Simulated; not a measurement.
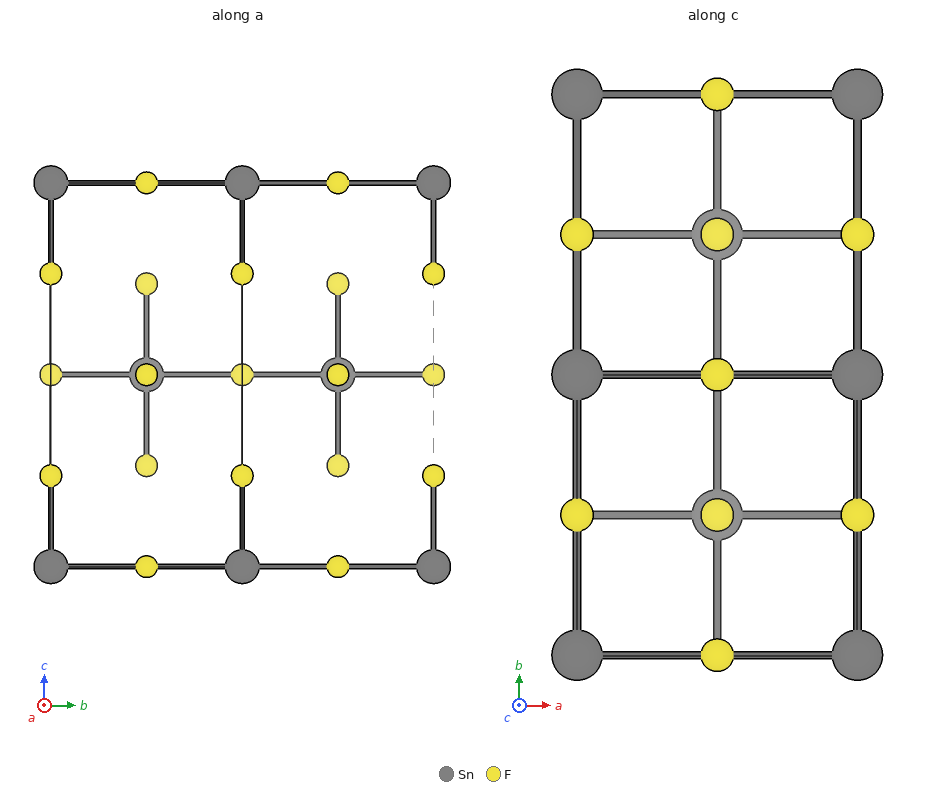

Shown here is a ball-and-stick view of the crystal, taken along the a axis and along the c axis. The conventional unit cell (solid box) is repeated to 1×2×1 cells.

SnF4, space group I4/mmm (No. 139), a = 4.15 Å, b = 4.15 Å, c = 8.33 Å, α = 90.00°, β = 90.00°, γ = 90.00°.

Run with DFT PBEsol, scalar-relativistic, plane waves, PAW and these settings: E_cut = 420 eV, k-points about 0.27 Å⁻¹ apart, Gaussian smearing of 0.05 eV, no spin polarisation.

Classify it as metallic or gapped, with the value.

Answer. A semiconductor at this level, with a gap of 2.39 eV on the k-mesh (the true edges may lie between mesh points, so the gap can be somewhat smaller).

How far is the cell from zero pressure?

Answer. The computed pressure is -7.5 GPa (stretched: it would shrink). The stress isn't hydrostatic: its largest component is 15.4 GPa in size.

Its origin is a structure as deposited in the Crystallography Open Database. The cell was then strained or its atoms displaced on purpose. The program was used for an electronic-structure calculation on it.

At this level of theory the cell isn't at rest (stretched, at -7 GPa and forces up to 1.7 eV/Å), so its distances can differ from those at equilibrium, the more so the softer the solid.

The PBEsol single point behind this (5 atoms in its input) took 3.4 s on one thread (processor not recorded). Command: `dft run input.yaml --threads 1 --pin off --max-ram 1228MiB --backend cpu --events-out ev --progress --plain --runs-dir out`. The program was a development build.
